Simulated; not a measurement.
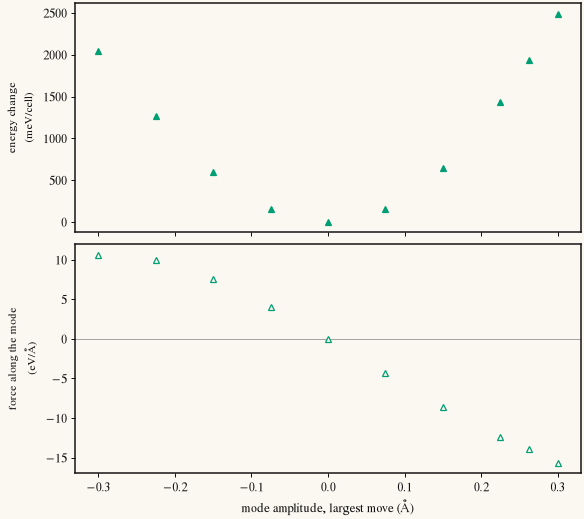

The plot gives the computed energy change and force along the mode against mode amplitude for MoS₂, space group R3m (No. 160).

The given structure:
```
CELL_PARAMETERS angstrom
1.57647 0.91018 5.99653
-1.57647 0.91018 5.99653
0.00000 -1.82036 5.99653
ATOMIC_POSITIONS crystal
Mo 0.00002 0.00002 0.00002
S 0.75356 0.75356 0.75356
S 0.57972 0.57972 0.57972
```

Displacement pattern for amplitude 1 (x, y, z for each atom, in the order of the cell):
| atom | x | y | z |
| --- | --- | --- | --- |
| Mo1 | 0.00 | −0.67 | 0.00 |
| S2 | 0.00 | 1.00 | 0.00 |
| S3 | 0.00 | 1.00 | 0.00 |

Method: a normal mode of the cell frozen into a crystal at growing amplitude, by plane-wave density functional theory with PAW datasets, free energies less that of the undisturbed cell; scalar-relativistic. Level: PBE with D3(BJ), no spin polarisation.

```tsv
setting	value
wave cutoff	420 eV
k mesh	12×12×12
occupations	Gaussian
smearing width	0.05 eV
k shift	(0, 0, 0) (mesh steps)
start	relaxed
```

Does the undistorted structure sit at the bottom of the curve?

Answer. Yes: the energy rises on both sides of the starting structure, which is therefore a minimum along this path.

Read off the course of the force along the mode.

Answer. It falls from 10.6 eV/Å at mode amplitude −0.3000 Å to −15.6 eV/Å at 0.3000 Å, and changes sign near 0.000 Å.

Limits of the calculation: gap closes along the scan on a mesh chosen for the insulator.

The computed values:

| mode amplitude, largest move (Å) | energy change (meV/cell) | force along the mode (eV/Å) |
| --- | --- | --- |
| −0.3000 | 2049.2 | 10.6 |
| −0.2250 | 1263.2 | 10.0 |
| −0.1500 | 595.8 | 7.6 |
| −0.0750 | 155.1 | 4.1 |
| 0.0000 | 0.0 | 0.0 |
| 0.0750 | 161.2 | −4.3 |
| 0.1500 | 645.8 | −8.6 |
| 0.2250 | 1440.0 | −12.4 |
| 0.2625 | 1934.3 | −14.0 |
| 0.3000 | 2488.2 | −15.6 |

Time and hardware: 10 of the runs behind this (PBE+D3(BJ) single point; inputs of 3 atoms) took 6.6 to 44 s of wall time each (median 41 s), on 1 to 2 threads of Intel Xeon 6975P-C (Granite Rapids) or Intel Xeon at 2.5 GHz (Skylake/Cascade Lake). Launch command of the longest: `dft run input.yaml --threads 2 --pin off --max-ram 5120MiB --backend cpu --events-out ev --progress --plain --runs-dir out`. The hosts were shared, and the program was a development build.
